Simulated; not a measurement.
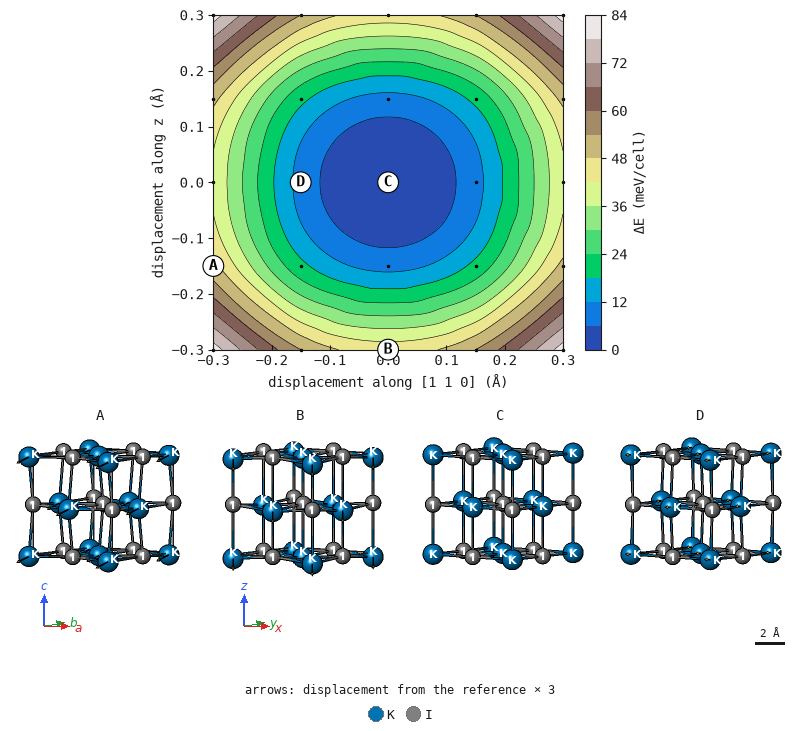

Solid KI (Fm-3m): the K atom (one in each cell of 2 atoms) is moved over the plane of the Cartesian directions [1 1 0] and z, all else fixed. The map is interpolated between the computed points (dots). The lettered frames are marked on it. A ball-and-stick model of the conventional cell (4 times the calculation's cell), seen nearly along the normal of the scanned plane. Orange arrows: displacements from the reference. Lengths and directions refer to the drawn axes.

Method: DFT LDA, scalar-relativistic, plane waves, PAW. (plane-wave cutoff 420 eV; k-point mesh 6 × 6 × 6; occupations gaussian; smearing width 0.05 eV; no spin polarisation). Energies (free energies at the smearing named) are counted from the cell as listed in its source, which wasn't relaxed.

Q: Where is the lowest point of the map, and what else does it tell?

A: In pairs of (displacement along [1 1 0] (Å); displacement along z (Å)): the lowest computed point lies at (0.00, 0.00) (0.0 meV/cell), the highest at (−0.30, −0.30), (0.30, 0.30), (0.30, −0.30), (−0.30, 0.30) (80.7 meV/cell).  Over the ranges scanned the energy rises by about as much along both axes. The frames lie at A (−0.30, −0.15): 49.9 meV/cell, B (0.00, −0.30): 45.5 meV/cell, C (0.00, 0.00): 0.0 meV/cell, D (−0.15, 0.00): 10.0 meV/cell.

The computed points:

Rows: displacement along [1 1 0] (Å); columns: displacement along z (Å); values in meV/cell.

```tsv
	−0.30	−0.15	0.00	0.15	0.30
−0.30	80.7	49.9	41.0	49.9	80.7
−0.15	54.0	19.9	10.0	19.9	54.0
0.00	45.5	10.2	0.0	10.2	45.5
0.15	54.0	19.9	10.0	19.9	54.0
0.30	80.7	49.9	41.0	49.9	80.7
```

Timing: 9 of the runs behind this (LDA single point; inputs of 2 atoms) needed 3 to 17 s of wall time each (median 12 s), on one thread (processor not recorded). Launch command: `dft run input.yaml --threads 1 --pin off --max-ram 1228MiB --backend cpu --events-out ev --progress --plain --runs-dir out`. The program was a development build.
